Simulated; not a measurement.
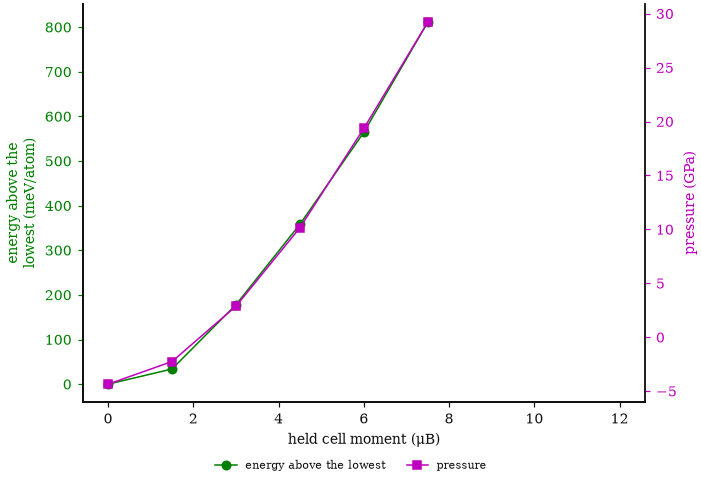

The picture above shows the energy above the lowest and pressure against held cell moment for Co₃W, space group Pm-3m (No. 221).

Cell as given: a = 3.567 Å, b = 3.567 Å, c = 3.567 Å, α = 90.00°, β = 90.00°, γ = 90.00°; 4 atoms.

Computed with an electronic-structure code: fixed-spin-moment curve at fixed atoms: the total collinear moment of the cell is held, energies count from the lowest point of the curve, pressure is positive in compression; plane-wave DFT of a periodic cell. Level: PBEsol, collinear spin.

- cell charge: 0 e
- exact exchange fraction: 0
- potentials: PAW default
- wave cutoff: 420 eV
- k mesh: 12x12x12
- occupation rule: Gaussian
- occupation width: 0.1 eV

The points at held cell moment 9.0 μB, 10.5 μB and 12.0 μB are left out of the plot. What values does the calculation give there?

```csv
held cell moment (μB),energy above the lowest (meV/atom),pressure (GPa)
9.0,1242,40.5
10.5,1911,55.2
12.0,2839,73.8
```

Limits of the calculation: one run started without moments.

Run times: 9 timed runs behind this (PBEsol single point; inputs of 4 atoms) took 9.7 to 22 s of wall time each (median 20 s), on one thread of Arm Neoverse V1. The hosts were shared, so the times are rough. The program was a development build.
